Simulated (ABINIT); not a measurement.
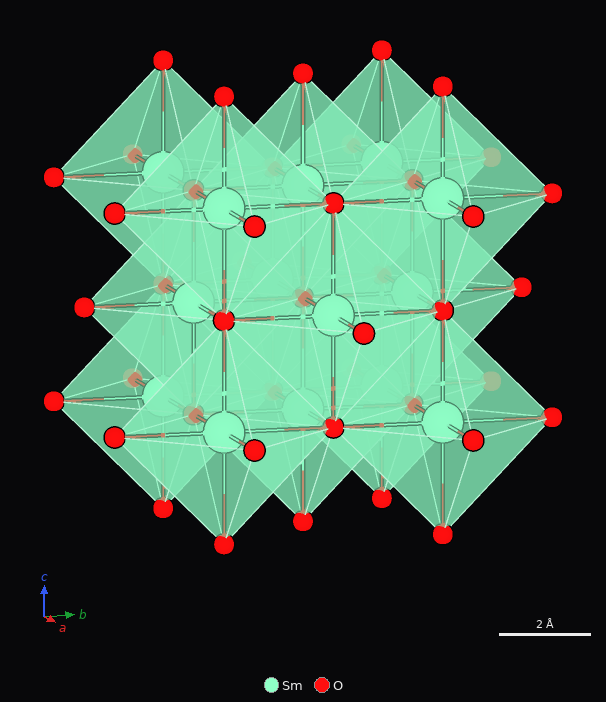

Fig. 1: The starting structure (polyhedral view of the cell 4 times as large as that of the calculation, set on its symmetry axes, seen slightly off an axis; polyhedra are completed across the faces of the cell). An atom can appear more than once, as a periodic image.

**Geometry relaxation, with input and output: SmO (part 1 of 3)**

The run: geometry relaxation of SmO (Fm-3m, 2 atoms in the cell). Method and program: Kohn-Sham DFT of a periodic cell, LDA, JTH PAW LDA v2.0, spin-polarised (ABINIT 10.8.3).

The structure derives from an entry of the Crystallography Open Database.

Input file
```
# Pseudopotentials
pp_dirpath "./"
pseudos "Sm.LDA_PW-JTH.xml, O.LDA_PW-JTH.xml"

# Structure
acell 3*1.0
rprim
     0.0000000000     4.7545509296     4.7545509296
     4.7545509296     0.0000000000     4.7545509296
     4.7545509296     4.7545509296     0.0000000000
ntypat 2
znucl 62 8
natom 2
typat 1 2
chkprim 0
chksymtnons 0
tolsym 1.0e-6
xred
            0.0            0.0            0.0
            1/2            1/2            1/2

# Plane-wave basis
ecut 625.861884 eV
pawecutdg 45.0
ecutsm 0.5

# k points
kptopt 1
ngkpt 7 7 7
nshiftk 1
shiftk 0.0 0.0 0.0

# Exchange and correlation
ixc 7

# Bands and occupations
nband 20
occopt 3
tsmear 0.05 eV

# Spin
nsppol 2
spinat
     0.0000000000     0.0000000000     5.0000000000
     0.0000000000     0.0000000000     0.0000000000

# SCF cycle
nstep 80
tolvrs 1.0e-10

# Output
iomode 3
prteig 0
prtebands 0
prtwf 0
prtden 0

# Relaxation
ionmov 2
optcell 2
ntime 50
tolmxf 2.0e-5
dilatmx 1.08
```

Run on 4 threads of Intel Xeon (Sapphire Rapids), 32 GiB of memory available, shared host.

Run as:
```bash
mpirun --bind-to none -np 4 abinit run.abi > log 2>&1
```

The program's output
```
.Version 10.8.3 of ABINIT
 Symmetries : space group Fm -3 m (#225); Bravais cF (face-center cubic)
================================================================================
 Values of the parameters that define the memory need of the present run
     intxc =       0    ionmov =       2      iscf =      17    lmnmax =      32
     lnmax =       8     mgfft =      32  mpssoang =       4    mqgrid =    3001
     natom =       2  nloc_mem =       2    nspden =       2   nspinor =       1
    nsppol =       2      nsym =      48    n1xccc =       1    ntypat =       2
    occopt =       3   xclevel =       1
       mpw =        1436          nfft =       32768          nkpt =          20
Pmy_natom=         1
 PAW method is used; the additional fine FFT grid is defined by:
   mgfftf=        45    nfftf =     91125
================================================================================
================================================================================

--------------------------------------------------------------------------------
------------- Echo of variables that govern the present computation ------------
--------------------------------------------------------------------------------
 -outvars: echo values of preprocessed input variables --------
            acell      1.0000000000E+00  1.0000000000E+00  1.0000000000E+00 Bohr
              amu      1.50360000E+02  1.59994000E+01
          chkprim           0
      chksymtnons           0
          dilatmx      1.08000000E+00
             ecut      2.30000000E+01 Hartree
           ecutsm      5.00000000E-01 Hartree
           ionmov           2
              ixc           7
         kptrlatt        7    0    0      0    7    0      0    0    7
          kptrlen      4.70676529E+01
            natom           2
            nband          20
            ngfft          32      32      32
          ngfftdg          45      45      45
             nkpt          20
           nspden           2
           nsppol           2
            nstep          80
             nsym          48
            ntime          50
           ntypat           2
           occopt           3
          optcell           2
        pawecutdg      4.50000000E+01 Hartree
           prtden           0
        prtebands           0
           prteig           0
            prtwf           0
            rprim      0.0000000000E+00  4.7545509296E+00  4.7545509296E+00
                       4.7545509296E+00  0.0000000000E+00  4.7545509296E+00
                       4.7545509296E+00  4.7545509296E+00  0.0000000000E+00
          spgroup         225
           spinat      0.0000000000E+00  0.0000000000E+00  5.0000000000E+00
                       0.0000000000E+00  0.0000000000E+00  0.0000000000E+00
           tolmxf      2.00000000E-05
           tolsym      1.00000000E-06
           tolvrs      1.00000000E-10
           tsmear      1.83746611E-03 Hartree
            typat      1  2
           useylm           1
           xangst      0.0000000000E+00  0.0000000000E+00  0.0000000000E+00
                       2.5159999983E+00  2.5159999983E+00  2.5159999983E+00
            xcart      0.0000000000E+00  0.0000000000E+00  0.0000000000E+00
                       4.7545509296E+00  4.7545509296E+00  4.7545509296E+00
             xred      0.0000000000E+00  0.0000000000E+00  0.0000000000E+00
                       5.0000000000E-01  5.0000000000E-01  5.0000000000E-01
            znucl       62.00000    8.00000

================================================================================

 chkinp: Checking input parameters for consistency.

================================================================================
== DATASET  1 ==================================================================

--- !DatasetInfo
iteration_state: {dtset: 1, }
dimensions: {natom: 2, nkpt: 20, mband: 20, nsppol: 2, nspinor: 1, nspden: 2, mpw: 1436, }
cutoff_energies: {ecut:  23.0, pawecutdg:  45.0, }
electrons: {nelect:   2.20000000E+01, charge:   0.00000000E+00, occopt:   3.00000000E+00, tsmear:   1.83746611E-03, }
meta: {optdriver: 0, ionmov: 2, optcell: 2, iscf: 17, paral_kgb: 0, }
...

 Exchange-correlation functional for the present dataset will be:
  LDA: Perdew-Wang 92 LSD fit to Ceperley-Alder data - ixc=7
  J.P.Perdew and Y.Wang, PRB 45, 13244 (1992)

 Real(R)+Recip(G) space primitive vectors, cartesian coordinates (Bohr,Bohr^-1):
 R(1)=  0.0000000  4.7545509  4.7545509  G(1)= -0.1051624  0.1051624  0.1051624
 R(2)=  4.7545509  0.0000000  4.7545509  G(2)=  0.1051624 -0.1051624  0.1051624
 R(3)=  4.7545509  4.7545509  0.0000000  G(3)=  0.1051624  0.1051624 -0.1051624
 Unit cell volume ucvol=  2.1496042E+02 bohr^3
 Angles (23,13,12)=  6.00000000E+01  6.00000000E+01  6.00000000E+01 degrees

 Coarse grid specifications (used for wave-functions):

 getcut: wavevector=  0.0000  0.0000  0.0000  ngfft=  32  32  32
         ecut(hartree)=     26.827   => boxcut(ratio)=   2.04114

 Fine grid specifications (used for densities):

 getcut: wavevector=  0.0000  0.0000  0.0000  ngfft=  45  45  45
         ecut(hartree)=     52.488   => boxcut(ratio)=   2.00647

--- Pseudopotential description ------------------------------------------------
- pspini: atom type   1  psp file is ./Sm.LDA_PW-JTH.xml
 Pseudopotential format is: paw10
 basis_size (lnmax)=  8 (lmn_size= 32), orbitals=   0   0   1   1   2   2   3   3
 Spheres core radius: rc_sph= 2.50924314
 Shapefunction is SIN type: shapef(r)=[sin(pi*r/rshp)/(pi*r/rshp)]**2
 Radius for shape functions =  2.31750691
 Compensation charge density is not taken into account in XC energy/potential

- pspini: atom type   2  psp file is ./O.LDA_PW-JTH.xml
 Pseudopotential format is: paw10
 basis_size (lnmax)=  4 (lmn_size=  8), orbitals=   0   0   1   1
 Spheres core radius: rc_sph= 1.41465230
 Shapefunction is SIN type: shapef(r)=[sin(pi*r/rshp)/(pi*r/rshp)]**2
 Radius for shape functions =  1.20231231
 Compensation charge density is not taken into account in XC energy/potential

   1.63078790E+03                                ecore*ucvol(ha*bohr**3)
--------------------------------------------------------------------------------

================================================================================

=== [ionmov= 2] Broyden-Fletcher-Goldfarb-Shanno method (forces)
================================================================================

--- Iteration: ( 1/50) Internal Cycle: (1/1)
--------------------------------------------------------------------------------

---SELF-CONSISTENT-FIELD CONVERGENCE--------------------------------------------

--- !BeginCycle
iteration_state: {dtset: 1, itime: 1, icycle: 1, }
solver: {iscf: 17, nstep: 80, nline: 4, wfoptalg: 10, }
tolerances: {tolvrs: 1.00E-10, }
...

     iter   Etot(hartree)      deltaE(h)  residm     nres2   difmagsph maxmagsph
 ETOT  1  -99.707769571046    -9.971E+01 1.256E+00 6.709E+02 7.135E-01 7.135E-01
 ETOT  2  -112.61953559752    -1.291E+01 3.651E-01 5.895E+03 7.070E-01 6.508E-03
 ETOT  3  -99.499128846616     1.312E+01 1.346E-01 2.187E+03 2.034E+00 2.041E+00
 ETOT  4  -99.458399832294     4.073E-02 2.083E+00 1.069E+03 1.478E+00 5.621E-01
 ETOT  5  -99.472744716886    -1.434E-02 1.231E-01 1.140E+03 3.706E-02 5.992E-01
 ETOT  6  -99.779957752751    -3.072E-01 1.117E-01 1.347E+03 1.603E-01 4.389E-01
 ETOT  7  -98.547399725444     1.233E+00 4.271E-01 1.526E+02 4.825E+00 5.264E+00
 ETOT  8  -98.540378794205     7.021E-03 3.109E-02 1.558E+02 5.737E-01 5.838E+00
 ETOT  9  -98.550321759792    -9.943E-03 2.654E-02 1.497E+02 2.970E-02 5.867E+00
 ETOT 10  -98.705313616030    -1.550E-01 8.541E-02 1.621E+02 1.396E-01 6.007E+00
 ETOT 11  -98.798446913923    -9.313E-02 7.044E-02 3.041E+02 4.416E-01 6.448E+00
 ETOT 12  -99.495797123722    -6.974E-01 2.652E-01 1.759E+03 4.339E+00 2.110E+00
 ETOT 13  -98.678651846235     8.171E-01 1.840E-01 1.481E+02 4.014E+00 6.124E+00
 ETOT 14  -98.617624315443     6.103E-02 1.265E-02 9.048E+01 1.304E-01 5.993E+00
 ETOT 15  -98.955036396107    -3.374E-01 8.422E-01 6.016E+02 4.621E+00 1.372E+00
 ETOT 16  -98.533744938612     4.213E-01 1.295E-01 2.671E+01 3.310E+00 4.682E+00
 ETOT 17  -98.574727101752    -4.098E-02 5.052E-03 7.899E+01 7.922E-01 3.890E+00
 ETOT 18  -98.535391975799     3.934E-02 8.597E-03 2.954E+01 9.415E-01 4.832E+00
 ETOT 19  -98.553439244377    -1.805E-02 4.208E-03 4.804E+01 5.896E-01 4.242E+00
 ETOT 20  -98.536796086390     1.664E-02 3.669E-03 2.200E+01 5.952E-01 4.837E+00
 ETOT 21  -98.535825530483     9.706E-04 8.987E-02 1.389E+01 1.024E+00 5.862E+00
 ETOT 22  -98.531721584946     4.104E-03 2.285E-03 7.414E+00 5.591E-02 5.806E+00
 ETOT 23  -98.531128883720     5.927E-04 5.130E-04 6.136E+00 7.317E-03 5.799E+00
 ETOT 24  -98.529006877018     2.122E-03 5.513E-04 4.010E+00 2.850E-02 5.770E+00
 ETOT 25  -98.526161425227     2.845E-03 3.134E-03 1.144E+00 9.198E-02 5.678E+00
 ETOT 26  -98.525236735823     9.247E-04 1.636E-03 1.504E-01 1.597E-01 5.518E+00
 ETOT 27  -98.525296730416    -5.999E-05 2.049E-03 6.725E-02 9.149E-03 5.528E+00
 ETOT 28  -98.525296762514    -3.210E-08 3.628E-04 2.775E-02 4.107E-03 5.532E+00
 ETOT 29  -98.525281041424     1.572E-05 7.778E-04 1.834E-03 1.410E-02 5.546E+00
 ETOT 30  -98.525280174859     8.666E-07 1.122E-04 1.403E-04 6.898E-03 5.553E+00
 ETOT 31  -98.525280327245    -1.524E-07 2.175E-04 2.042E-05 1.920E-03 5.551E+00
 ETOT 32  -98.525280334144    -6.898E-09 1.931E-04 2.704E-05 1.208E-03 5.552E+00
 ETOT 33  -98.525280323163     1.098E-08 1.410E-04 1.299E-06 6.198E-04 5.551E+00
 ETOT 34  -98.525280323943    -7.796E-10 3.701E-04 6.939E-07 7.529E-05 5.551E+00
 ETOT 35  -98.525280323844     9.881E-11 2.195E-04 4.020E-07 1.915E-05 5.551E+00
 ETOT 36  -98.525280323602     2.418E-10 4.793E-04 7.226E-09 8.758E-05 5.551E+00
 ETOT 37  -98.525280323611    -8.342E-12 2.331E-04 2.228E-09 5.360E-06 5.551E+00
 ETOT 38  -98.525280323609     1.435E-12 4.252E-04 1.719E-09 3.824E-06 5.551E+00
 ETOT 39  -98.525280323609    -1.990E-13 1.778E-04 1.943E-10 2.113E-06 5.551E+00
 ETOT 40  -98.525280323609    -9.948E-14 7.609E-04 4.847E-12 1.067E-06 5.551E+00

 At SCF step   40       nres2   =  4.85E-12 < tolvrs=  1.00E-10 =>converged.

 Cartesian components of stress tensor (hartree/bohr^3)
  sigma(1 1)=  3.31437059E-04  sigma(3 2)=  0.00000000E+00
  sigma(2 2)=  3.31437059E-04  sigma(3 1)=  0.00000000E+00
  sigma(3 3)=  3.31437059E-04  sigma(2 1)=  0.00000000E+00

--- !ResultsGS
iteration_state: {dtset: 1, itime: 1, icycle: 1, }
comment   : Summary of ground state results
lattice_vectors:
- [  0.0000000,   4.7545509,   4.7545509, ]
- [  4.7545509,   0.0000000,   4.7545509, ]
- [  4.7545509,   4.7545509,   0.0000000, ]
lattice_lengths: [   6.72395,    6.72395,    6.72395, ]
lattice_angles: [ 60.000,  60.000,  60.000, ] # degrees, (23, 13, 12)
lattice_volume:   2.1496042E+02
convergence: {deltae: -9.948E-14, res2:  4.847E-12, residm:  7.609E-04, diffor: null, }
etotal    :  -9.85252803E+01
entropy   :   0.00000000E+00
fermie    :   2.18285051E-01
cartesian_stress_tensor: # hartree/bohr^3
- [  3.31437059E-04,   0.00000000E+00,   0.00000000E+00, ]
- [  0.00000000E+00,   3.31437059E-04,   0.00000000E+00, ]
- [  0.00000000E+00,   0.00000000E+00,   3.31437059E-04, ]
pressure_GPa:  -9.7512E+00
xred      :
- [  0.0000E+00,   0.0000E+00,   0.0000E+00, Sm]
- [  5.0000E-01,   5.0000E-01,   5.0000E-01,  O]
cartesian_forces: # hartree/bohr
- [ -0.00000000E+00,  -0.00000000E+00,  -0.00000000E+00, ]
- [ -0.00000000E+00,  -0.00000000E+00,  -0.00000000E+00, ]
force_length_stats: {min:   0.00000000E+00, max:   0.00000000E+00, mean:   0.00000000E+00, }
...

 Integrated electronic and magnetization densities in atomic spheres:
 ------------------------------------------------------------------------------------------------------------
 Radius=ratsph(iatom), smearing ratsm=  0.0000. Diff(up-dn)=approximate z local magnetic moment.
    Atom    Radius    up_density   dn_density  Total(up+dn)  Diff(up-dn)
    1 Sm   2.50924     9.552876     4.001623     13.554499     5.551254
    2  O   1.41465     2.198369     2.285390      4.483759    -0.087022
 ------------------------------------------------------------------------------------------------------------
  Sum:                11.751245     6.287013     18.038258     5.464232
 Total magnetization (from the atomic spheres):                5.464232
 Total magnetization (exact up - dn):                          5.772441

---OUTPUT-----------------------------------------------------------------------

 Cartesian coordinates (xcart) [bohr]
  0.00000000000000E+00  0.00000000000000E+00  0.00000000000000E+00
  4.75455092960000E+00  4.75455092960000E+00  4.75455092960000E+00
 Reduced coordinates (xred)
  0.00000000000000E+00  0.00000000000000E+00  0.00000000000000E+00
  5.00000000000000E-01  5.00000000000000E-01  5.00000000000000E-01
 Cartesian forces (fcart) [Ha/bohr]; max,rms= 0.00000E+00 0.00000E+00 (free atoms)
 -0.00000000000000E+00 -0.00000000000000E+00 -0.00000000000000E+00
 -0.00000000000000E+00 -0.00000000000000E+00 -0.00000000000000E+00
 Gradient of E wrt nuclear positions in reduced coordinates (gred)
  0.00000000000000E+00  0.00000000000000E+00  0.00000000000000E+00
  0.00000000000000E+00  0.00000000000000E+00  0.00000000000000E+00
 Scale of Primitive Cell (acell) [bohr]
  1.00000000000000E+00  1.00000000000000E+00  1.00000000000000E+00
 Real space primitive translations (rprimd) [bohr]
  0.00000000000000E+00  4.75455092960000E+00  4.75455092960000E+00
  4.75455092960000E+00  0.00000000000000E+00  4.75455092960000E+00
  4.75455092960000E+00  4.75455092960000E+00  0.00000000000000E+00
 Unitary Cell Volume (ucvol) [Bohr^3]=  2.14960422545475E+02
 Angles (23,13,12)= [degrees]
  6.00000000000000E+01  6.00000000000000E+01  6.00000000000000E+01
 Lengths [Bohr]
  6.72395040763393E+00  6.72395040763393E+00  6.72395040763393E+00
 Stress tensor in cartesian coordinates (strten) [Ha/bohr^3]
  3.31437058722177E-04  0.00000000000000E+00  0.00000000000000E+00
  0.00000000000000E+00  3.31437058722177E-04  0.00000000000000E+00
  0.00000000000000E+00  0.00000000000000E+00  3.31437058722184E-04
 Total energy (etotal) [Ha]= -9.85252803236094E+01

--- Iteration: ( 2/50) Internal Cycle: (1/1)
```
